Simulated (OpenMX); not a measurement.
**Energy of InAs along an even scaling of the cell**

System: InAs (Fm-3m, 2 atoms in the cell).
Method: Kohn-Sham DFT of a periodic cell, PBE, OpenMX 2013 PBE set, no spin polarisation (OpenMX 3.8.5).

The 7 runs differ only in the geometry, by an even scaling of the cell at fixed fractional positions. The structure derives from a Materials Project entry.

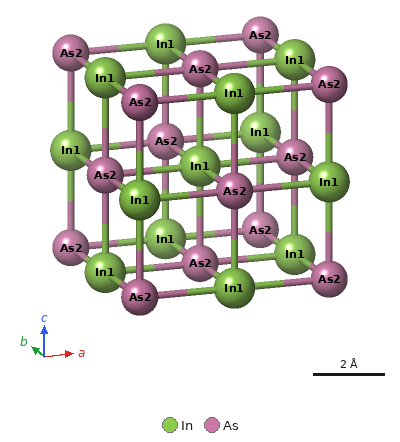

Figure 1. The structure of run 4 (ball-and-stick view of the cell 4 times as large as that of the calculation, set on its symmetry axes, seen slightly off an axis; atoms are numbered from 1 in the order of the input).

### Input of run 4
```
System.CurrrentDirectory             ./
System.Name                          InAs
DATA.PATH                            ./DFT_DATA13
level.of.stdout                      1
level.of.fileout                     0
Species.Number                       2
<Definition.of.Atomic.Species
  In  In7.0-s3p2d2           In_PBE13
  As  As7.0-s3p2d2           As_PBE13
Definition.of.Atomic.Species>

Atoms.Number                         2
Atoms.SpeciesAndCoordinates.Unit     FRAC
<Atoms.SpeciesAndCoordinates
    1  In    0.5000000000    0.5000000000    0.5000000000   6.500  6.500
    2  As    0.0000000000    0.0000000000    0.0000000000   7.500  7.500
Atoms.SpeciesAndCoordinates>

Atoms.UnitVectors.Unit               Ang
<Atoms.UnitVectors
     0.0000000000    2.8773040000    2.8773040000
     2.8773040000    0.0000000000    2.8773040000
     2.8773040000    2.8773040000    0.0000000000
Atoms.UnitVectors>

scf.XcType                           GGA-PBE
scf.SpinPolarization                 off
scf.ElectronicTemperature            580.226
scf.energycutoff                     500.0
scf.maxIter                          100
scf.EigenvalueSolver                 band
scf.Kgrid                            9 9 9
scf.Mixing.Type                      rmm-diisk
scf.Init.Mixing.Weight               0.05
scf.Min.Mixing.Weight                0.001
scf.Max.Mixing.Weight                0.3
scf.Mixing.History                   25
scf.Mixing.StartPulay                8
scf.criterion                        1.0e-8
scf.stress.tensor                    on
MD.Type                              nomd
```

Command:
```bash
openmx InAs.dat -nt 1 > InAs.std
```

Run 6 has the same physical settings and fractional positions; its lattice vectors (Å) are:
```
   0.000000    2.915168    2.915168
   2.915168    0.000000    2.915168
   2.915168    2.915168    0.000000
```

### Results, with one run withheld

| run | volume per atom (Å³) | free energy per atom, from the lowest run given (meV) |
| --- | --- | --- |
| 1 | 22.392 | 31.50 |
| 2 | 22.868 | 16.78 |
| 3 | 23.344 | 6.77 |
| 4 | 23.821 | 1.65 |
| 5 | 24.297 | 0.00 |
| 6 | 24.774 | ? |
| 7 | 25.250 | 7.06 |

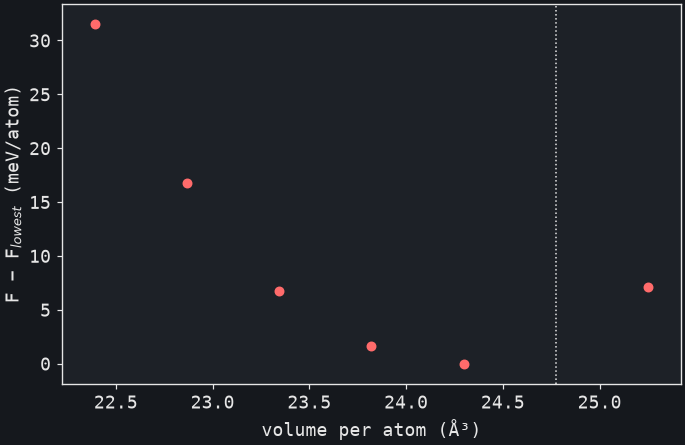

Figure 2. Free energy per atom of the runs given; the dotted line marks run 6.

What should run 6 give?

A cubic polynomial in V^(−2/3) (the Birch–Murnaghan form), fitted to the 6 runs given, misses them by at most 0.14 meV per atom. With x = V^(−2/3) − 0.12143 Å⁻², it reads F = 3.1537 + 3018.4 x + 7.3873e+05 x² + 4.0039e+06 x³ (meV per atom). At run 6 it gives 2.03 meV per atom, and the run itself gives 1.80. The fit has its minimum at 24.252 Å³ per atom, where V d²F/dV² gives 59.7 GPa: the bulk modulus at this level, since symmetry fixes the shape and the positions.

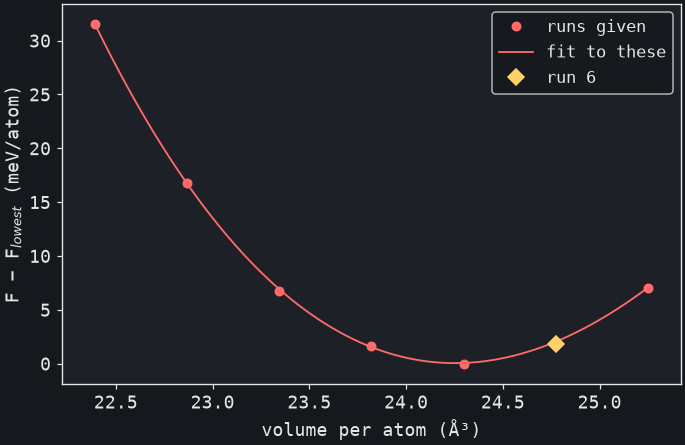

Figure 3. The fit and the withheld run.

### Some lines of the output (run 6)
```
[...]
  Cell_Volume =    334.362135759444 (Bohr^3)
        Total energy (Hartree) at MD = 1
   kloop=0
   kloop=1
   kloop=364
```

Notes: Points of doubt noted for this run: few d functions beyond semicore. With a small basis of atomic orbitals these values can differ much from converged plane-wave results.

Time and hardware: 7 timed runs behind this (PBE single point; inputs of 2 atoms) took 74 to 84 s of wall time each (median 79 s), on one thread of Arm Neoverse V1. The hosts were shared with other jobs.
